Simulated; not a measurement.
Here is a crystal structure:

```
Sn O
1.0
     2.66402   -2.66402    0.00000
     2.66402    2.66402    0.00000
     0.00000    0.00000    9.31212
Sn O
4 4
Direct
  0.00000 0.00000 0.00000
  0.49920 0.50080 0.25423
  0.99920 0.00080 0.50000
  0.50000 0.50000 0.75423
  0.49918 0.00082 0.37712
  0.00002 0.49998 0.87712
  0.50002 0.99998 0.87712
  0.99918 0.50082 0.37712
```

Q: What would you see if this were drawn?

A: The solid is SnO. Within 0.01 Å the space group is P4/nmm (No. 129), primitive tetragonal. Counting shared atoms by their share gives 4 Sn, 4 O, or 8 atoms. The Sn atoms are each bonded to four O at 2.20 Å. Each O has four Sn in a distorted tetrahedral arrangement at 2.20 Å. The contacts within bonding distance build SnO layers parallel to (001).

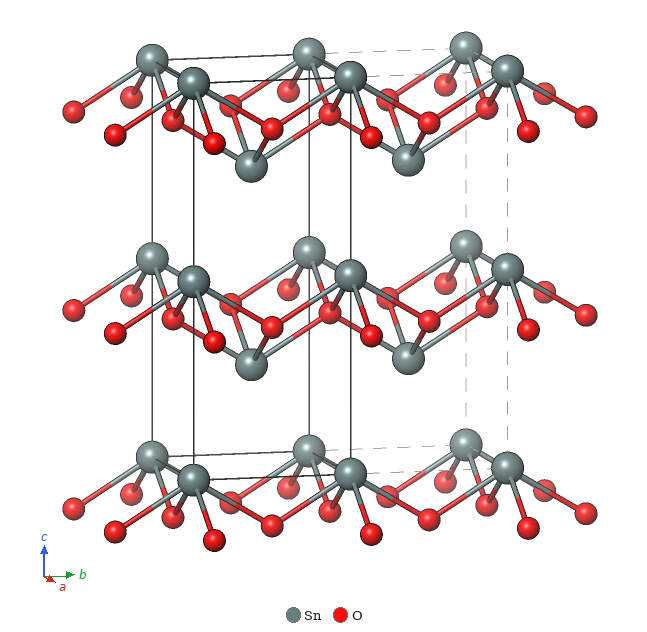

Crystal structure, ball-and-stick style, seen slightly off an axis. A 1×2×1 array of cells is drawn; the unit cell has the solid edges. Some neighbours outside the box are added.

The model was built from a structure listed in the Materials Project. It was relaxed with the program, DFT LDA, scalar-relativistic, plane waves, PAW.

Time and hardware: the LDA cell relaxation behind this (8 atoms in its input) took 1.9 min of wall time on 4 threads of Intel Xeon at 2.5 GHz (Skylake/Cascade Lake), with a peak memory of 0.79 GiB. Command: `dft run input.yaml --threads 4 --pin off --max-ram 12288MiB --backend cpu --events-out ev --progress --plain --runs-dir out`. The host was shared, and the program was a development build.
